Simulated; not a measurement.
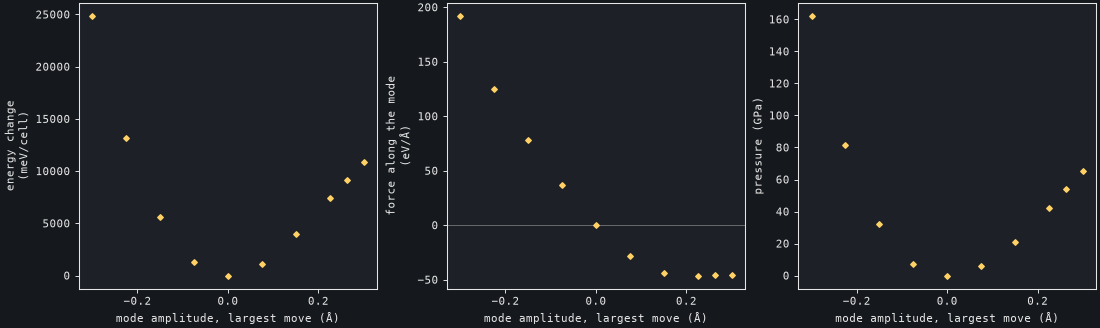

How it was computed, with an electronic-structure code: a normal mode of the cell frozen into a crystal at growing amplitude, by plane-wave density functional theory with PAW datasets, free energies less that of the undisturbed cell, pressure positive in compression; scalar-relativistic. Level: PBE, no spin polarisation.

wave cutoff 420 eV; k mesh 12×12×4; occupations Gaussian; smearing width 0.05 eV; k shift (0, 0, 0) (mesh steps); start relaxed.

Structure:
```
CELL_PARAMETERS angstrom
2.51802 0.00000 0.00000
-1.25901 2.18067 0.00000
0.00000 0.00000 8.30459
ATOMIC_POSITIONS crystal
C 0.00000 0.00000 0.09297
C 0.00000 0.00000 0.59297
C 0.00000 0.00000 0.40703
C 0.00000 0.00000 0.90703
C 0.33333 0.66667 0.15553
C 0.66667 0.33333 0.65553
C 0.33333 0.66667 0.34447
C 0.66667 0.33333 0.84447
```

Displacement pattern for amplitude 1 (x, y, z for each atom, in the order of the cell):
```csv
atom,x,y,z
C1,0.71,0.71,0.00
C2,-0.71,-0.71,0.00
C3,0.71,0.71,0.00
C4,-0.71,-0.71,0.00
C5,-0.57,-0.57,0.00
C6,0.57,0.57,0.00
C7,-0.57,-0.57,0.00
C8,0.57,0.57,0.00
```

Caption: Energy change, force along the mode and pressure against mode amplitude for C, space group P6_3/mmc (No. 194).

The energy rises on both sides of the starting structure, which is therefore the lowest of these points. The energy change is 24893.3 meV/cell at mode amplitude −0.3000 Å and 10845.7 meV/cell at 0.3000 Å; the lowest computed point is at mode amplitude 0.0000 Å (0.0 meV/cell), in a single well. The force along the mode goes from 192 eV/Å at mode amplitude −0.3000 Å to −46 eV/Å at 0.3000 Å, not monotonically, with a low of −46 eV/Å at 0.2250 Å, and changes sign near 0.000 Å. The pressure goes from 162 GPa at mode amplitude −0.3000 Å to 66 GPa at 0.3000 Å, not monotonically, with a low of 0 GPa at 0.0000 Å. The harmonic force constant k (E = k x²/2 near the start) is 446 eV/Å².

Limits of the calculation: gap closes along the scan on a mesh chosen for the insulator.

Timing: 10 of the runs behind this (PBE single point; inputs of 8 atoms) took 5 to 20 s of wall time each (median 14 s), on 2 threads of Intel Xeon at 2.5 GHz (Skylake/Cascade Lake). Launch command: `dft run input.yaml --threads 2 --pin off --max-ram 5120MiB --backend cpu --events-out ev --progress --plain --runs-dir out`. The hosts were shared, and the program was a development build.
